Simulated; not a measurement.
**A point defect in HfSiO4: densities and their changes**

Supercell: a = 6.57 Å, b = 6.57 Å, c = 11.93 Å, α = 90.00°, β = 90.00°, γ = 90.00°.

All numbers below come from DFT PBE, scalar-relativistic, plane waves, PAW.

Core electrons are frozen (PAW), so the maps are meaningful between the atoms, not at the nuclei.

## 1. The defect

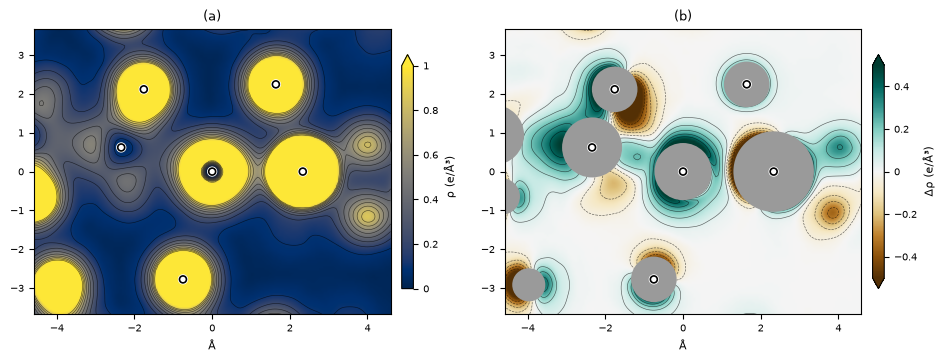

A point defect in HfSiO4, in a 48-site supercell (relaxed): (a) valence pseudo-density and (b) its difference from the perfect crystal, on a plane through the defect site (centre) and two of its neighbours; periodic copies of the defect may show near the edges. Circles mark nuclei; grey discs cover the cores in (b).

Host space group I4_1/amd; k mesh 2×2×1, Gaussian smearing of 0.05 eV; spin-polarised. Periodic copies of the defect are only 6.6 Å apart, so its states may overlap. The defect started at one place with small seeded moments; other sites and spin states weren't tried.

Q: Which defect is it: Cl on an oxygen site, interstitial Li or interstitial H?

A: Cl on an oxygen site: the site holds an atom whose density differs from that of its host twins. Counted by group (filled d shells left out), the cell holds 1 valence electron more than the perfect one.

## 2. Spin

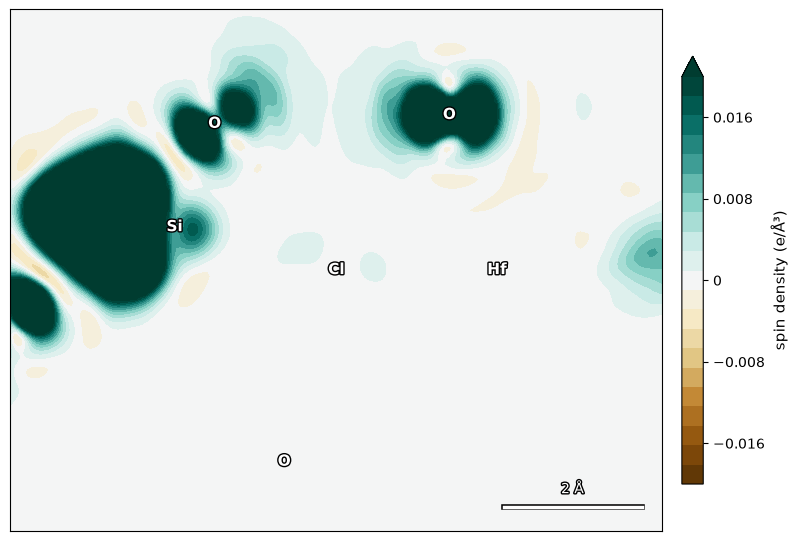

Cl on an oxygen site in HfSiO4 (48-site supercell, relaxed). Spin density (up less down): a map on a plane through the defect site (centre) and two of its neighbours; periodic copies of the defect may show near the edges.

Q: What does the spin density show?

A: The supercell carries 1.0 μB. The unpaired spin is localised: about 70 % of it stands above the even share that like atoms far from the site hold, and about 80 % lies on the ten atoms within 2.8 Å of the site, out of 48. The largest shares are on one Si atom 2.4 Å from the site (30 %), two O atoms 2.8 Å from the site (25 % together), one O atom 4.8 Å from the site (10 %) and one O atom 2.5 Å from the site (under 10 %). Shares are sums over atomic cells sized by the Bader volumes.

## 3. States near the Fermi level

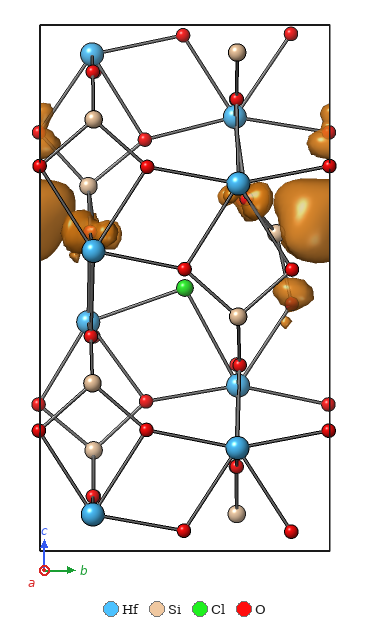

Cl on an oxygen site in HfSiO4 (48-site supercell, relaxed). Density of the Kohn–Sham states between +0.51 and +0.88 eV from the Fermi level (set midway between the highest filled and lowest empty level), scaled to one electron: orange surface at 0.03 1/Å³, in the supercell (defect at the centre) seen along the a axis.

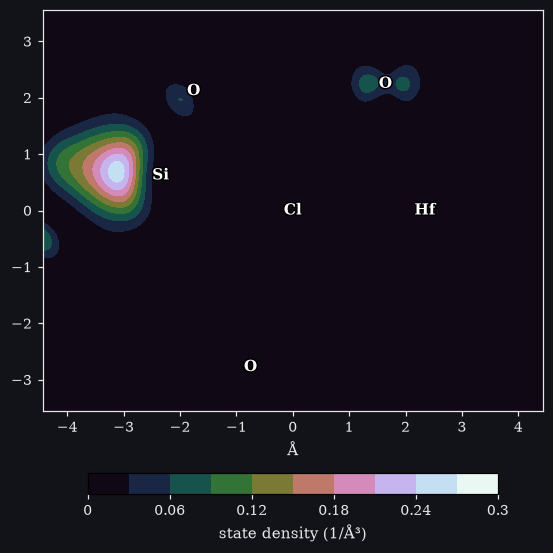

The same field as a map on a plane through the defect site (centre) and two of its neighbours; periodic copies of the defect may show near the edges.

Q: Describe this state.

A: The state is localised: about 70 % of it stands above the even share that like atoms far from the site hold, and about 70 % lies on the ten atoms within 2.8 Å of the site, out of 48. The largest shares are on one Si atom 2.4 Å from the site (20 %), two O atoms 2.8 Å from the site (25 % together), one O atom 4.8 Å from the site (10 %) and one O atom 2.5 Å from the site (10 %).
- Shares are sums over atomic cells sized by the Bader volumes.
- Projected on a minimal set of atomic orbitals, a measure other than the cells, its character is Si 3p (30 %), O 2p (25 %) and Si 3s (20 %).
- The window holds 1 spin-orbital, empty, all of one spin.
- The perfect supercell's gap on this k mesh is 5.5 eV (semilocal functionals narrow gaps, and a coarse mesh can miss the band edges).

## 4. Another window

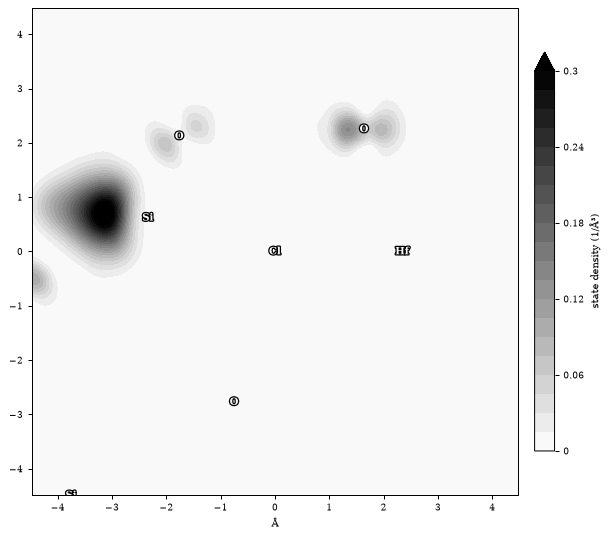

Cl on an oxygen site in HfSiO4 (48-site supercell, relaxed). Density of the Kohn–Sham states between −0.74 and −0.51 eV from the Fermi level (set midway between the highest filled and lowest empty level), scaled to one electron: a map on a plane through the defect site (centre) and two of its neighbours; periodic copies of the defect may show near the edges.

Q: Is this a localised defect state, and where does it sit?

A: The state is localised: about 70 % of it stands above the even share that like atoms far from the site hold, and about 75 % lies on the ten atoms within 2.8 Å of the site, out of 48. The largest shares are on one Si atom 2.4 Å from the site (25 %), two O atoms 2.8 Å from the site (25 % together), one O atom 4.8 Å from the site (10 %) and two O atoms 2.8 Å from the site (15 % together).
Shares are sums over atomic cells sized by the Bader volumes.
Projected on a minimal set of atomic orbitals, a measure other than the cells, its character is O 2p (35 %), Si 3p (30 %) and Si 3s (20 %).
The window holds 1 spin-orbital, filled, all of one spin.
The perfect supercell's gap on this k mesh is 5.5 eV (semilocal functionals narrow gaps, and a coarse mesh can miss the band edges).

## 5. Changing the charge

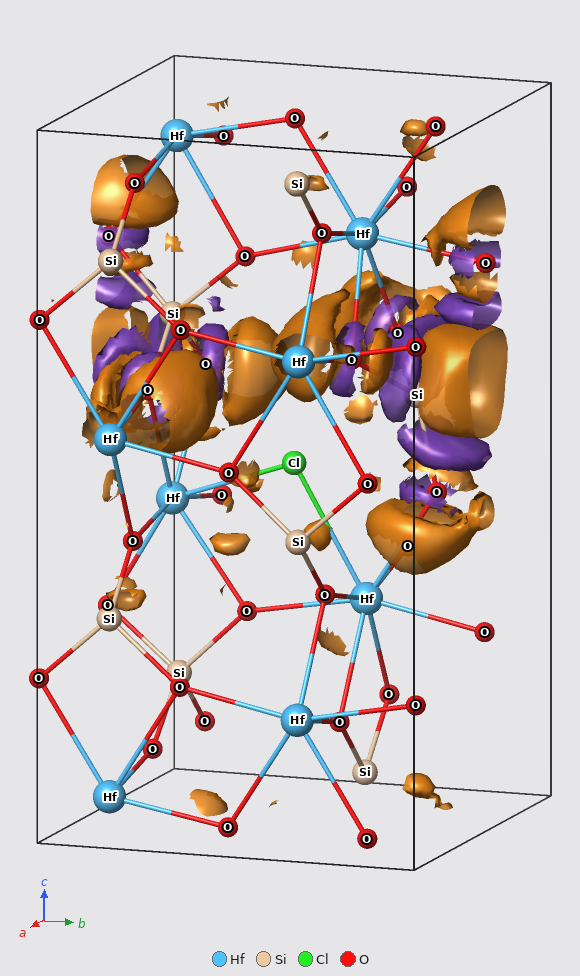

Cl on an oxygen site in HfSiO4 (48-site supercell, charge +1 at the neutral defect's positions). Change of density from the neutral defect, for each electron removed, positive where density is lost: orange surfaces at +0.008 and purple ones at −0.008 1/Å³, in the supercell (defect at the centre) seen slightly off an axis (the regions close to the nuclei are left out). Cores are masked to 1.0 Å (Hf), 0.8 Å (Si), 0.7 Å (Cl) and 0.6 Å (O).

Host space group I4_1/amd; k mesh 2×2×1, Gaussian smearing of 0.05 eV; spin-polarised; the charge is compensated by a uniform background, with no correction for the cell's size. Periodic copies of the defect are only 6.6 Å apart, so its states may overlap. The defect started at one place with small seeded moments; other sites and spin states weren't tried.

Q: Where does the charge come from or go?

A: The map is the change of the whole density, so it holds the host's screening as well as the carrier: about 30 % of it stands above the even share that like atoms far from the site hold, and about 50 % lies on the ten atoms within 2.8 Å of the site, out of 48. The largest shares are on one Si atom 2.4 Å from the site (10 %), two O atoms 2.8 Å from the site (15 % together), one O atom 4.8 Å from the site (under 10 %) and one O atom 2.8 Å from the site (under 10 %).
- Shares are sums over atomic cells sized by the Bader volumes.
- The moment goes from 1.0 to 0.0 μB.
- The moment changes by about one μB, so the electron removed is of one spin; this alone doesn't say whether it belongs to the defect or to a host band.

Time and hardware: 5 timed runs behind this (inputs of 48 atoms) took 9.7 s to 9 min of wall time each (median 2.9 min), on 4 threads of Arm Neoverse V1. Launch command: `dft run input.yaml --threads 4 --pin off --max-ram 10240MiB --backend cpu --events-out ev --progress --plain --runs-dir out`. The machines were shared, and the program was a development build.
